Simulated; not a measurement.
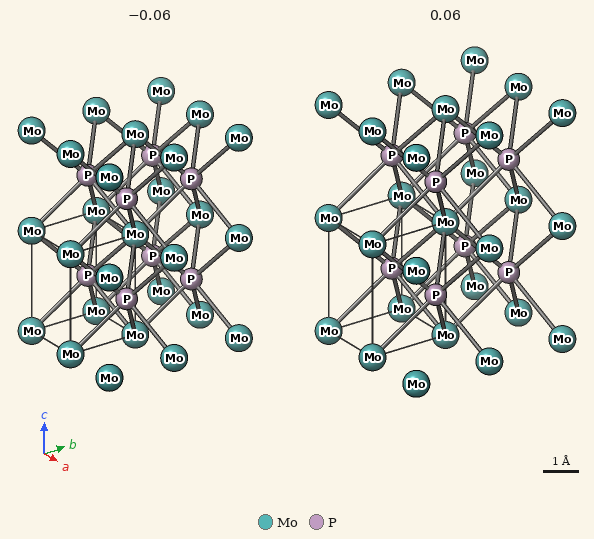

Crystalline MoP (set up in P-6m2), under equal strain along all axes (cell held, atoms fixed by symmetry), with energies (extrapolated to zero smearing) counted from the relaxed crystal, which is the row at zero. The picture shows the first and the last member. Style: ball-and-stick. Shown: the cell of the calculation, repeated 2 × 2 × 2 with one cell outlined, slightly off an axis.

Computed with an electronic-structure code: DFT PBE, scalar-relativistic, plane waves, PAW. Set-up: plane-wave cutoff 420 eV; k-point mesh 18 × 18 × 16; occupations gaussian; smearing width 0.1 eV; no spin polarisation.

```
strain  energy (meV/atom)  a (Å)  c (Å)
 −0.06             403.93  3.047  3.004
 −0.04             167.13  3.111  3.067
 −0.02              38.88  3.176  3.131
   0.0               0.00  3.241  3.195
  0.02              34.15  3.306  3.259
  0.04                  ?      ?      ?
  0.06             267.95  3.436  3.387
```

Question: One row is withheld. What does the calculation give there?

Answer: A parabola through three neighbouring rows (0.0, 0.02, 0.06) gives, with Lagrange weights, (−0.3333)(0.00) + (1.0000)(34.15) + (0.3333)(267.95) = 123.46 meV/atom. The calculation gives 127.41 meV/atom (a = 3.371 Å, c = 3.323 Å). The estimate is 3.95 meV/atom too low. From the first member to the last: Mo–Mo 3.047 → 3.436 Å, Mo–Mo 3.004 → 3.387 Å, Mo–P 2.313 → 2.608 Å.

The whole series:

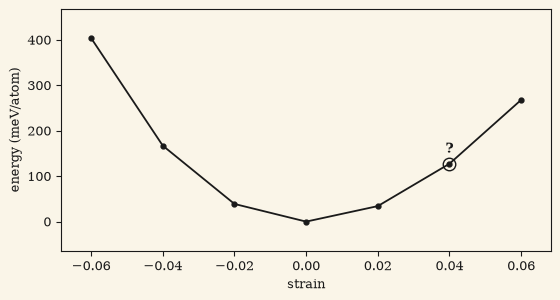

Time and hardware: 7 of the runs behind this (PBE single point; inputs of 2 atoms) needed 8.7 to 15 s of wall time each (median 12 s), on one thread of Intel Xeon Platinum 8259CL (Skylake/Cascade Lake). Launch command: `dft run input.yaml --threads 1 --pin off --max-ram 2560MiB --backend cpu --events-out ev --progress --plain --runs-dir out`. The hosts were shared, and the program was a development build.
